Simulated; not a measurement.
GaP

The calculation's input:

```
crystal:
  lattice:
    - [2.628693359, 2.628693359, 0.0]
    - [-2.628693359, 2.628693359, 0.0]
    - [0.0, 0.0, 5.6537551407]
  atoms:
    - { symbol: Ga, position: [0.0, 0.0, 0.0] }
    - { symbol: Ga, position: [0.5, 0.5, 0.5] }
    - { symbol: P, position: [0.5, 0.0, 0.75] }
    - { symbol: P, position: [0.0, 0.5, 0.25] }
basis:
  ecutwfc: 420
kpoints:
  mp_grid: { grid: [8, 8, 6] }
hamiltonian:
  xc: pbe
scf:
  occupations: { method: gaussian, width: 0.02 }
output:
  forces: true
  stress: true
  eigenvalues: true
  write_density: true
  write_potential: true
  elf: true
  volumetric_format: npy
relax:
  adjacent_minimum: "off"
  f_tol: 0.008
  max_steps: 40
  cell: { stress_tol: 0.015, fix: [a, b, gamma] }
```

Launched as:

```sh
dft run input.yaml --threads 1 --pin off --max-ram 2560MiB --backend cpu --events-out ev --progress --plain --runs-dir out
```

Below, planes, directions and counts refer to the conventional cell (a = 3.72 Å, b = 3.72 Å, c = 5.71 Å, α = 90.00°, β = 90.00°, γ = 90.00°).

The fields are those of the relaxed geometry.

Space group I-4m2; a structure from a database of computed crystals, not necessarily the ambient phase; changed on purpose from its base cell (biaxial strain in the a-b plane, c and atoms relaxed: -4.5 %); computed pressure about 5 GPa in this cell.

Theory: DFT PBE, scalar-relativistic, plane waves, PAW.

In a PAW calculation such maps are meaningful between the atoms, not at the nuclei.

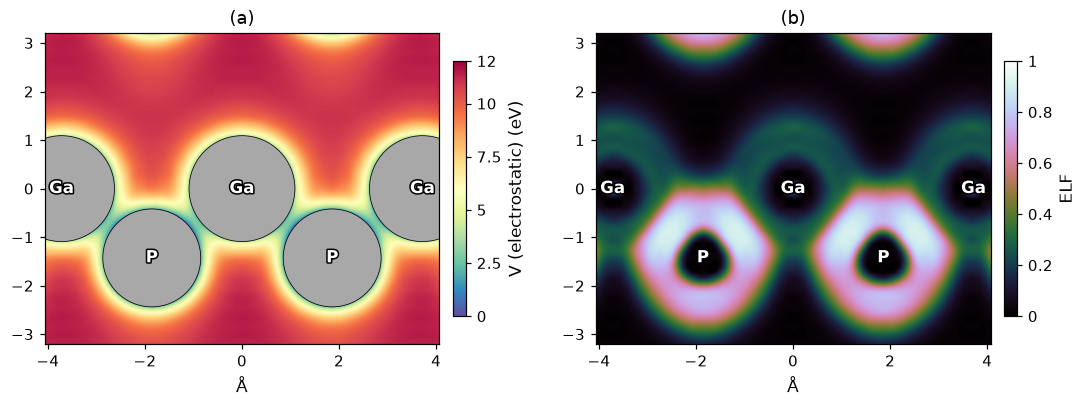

Figure 1. (a) electrostatic potential (local pseudopotential plus Hartree) felt by an electron; (b) ELF on the (010) plane of the conventional cell. Grey discs cover the atomic cores in the potential map.

**Interpret the plot.**

- The section cuts through Ga and P sites.
- Ga–P (2.34 Å): the ELF peaks at about 0.90 in the valence shell of P, 0.9 Å from its nucleus, and is about 0.75 at the midpoint.
- The features right at Ga lie inside the PAW spheres, where the map follows smoothed inner orbitals and isn't to be read closely.
- Outside the cores the potential energy rises away from the atoms and is highest about 2.2 Å from the nearest atoms; its zero is arbitrary.

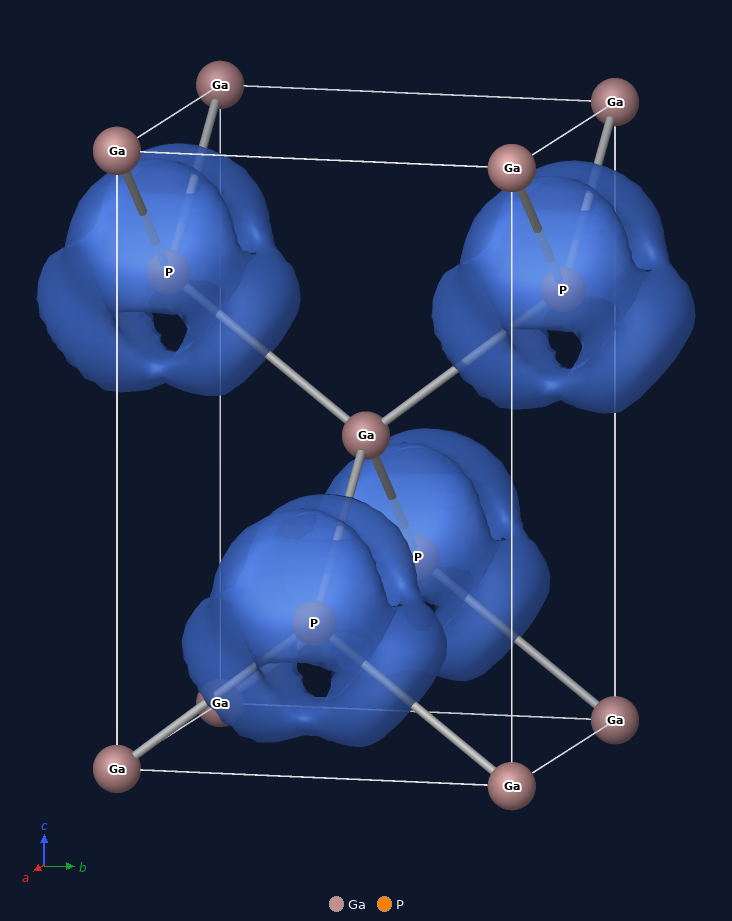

Figure 2. Isosurface of the ELF at 0.75 (blue), seen slightly off an axis. Core shells and regions of very low density are left out. Sticks mark near contacts.

**What do the ELF domains correspond to?**

At this value the surface marks out two regions on P in which the atom's valence shell and bonds are merged, counted in one cell of 4 atoms. Regions shared between cells count once.

**Metal or insulator at this level of theory?**

It is gapped, with a Kohn–Sham gap of 1.2 eV on the k-point mesh (the band edges may lie off the mesh, which would make the gap smaller).

Timing: the PBE cell relaxation behind this (4 atoms in its input) took 42 s on one thread of Intel Xeon Platinum 8488C (Sapphire Rapids), with a peak memory of 0.44 GiB. The host was shared, and the program was a development build.
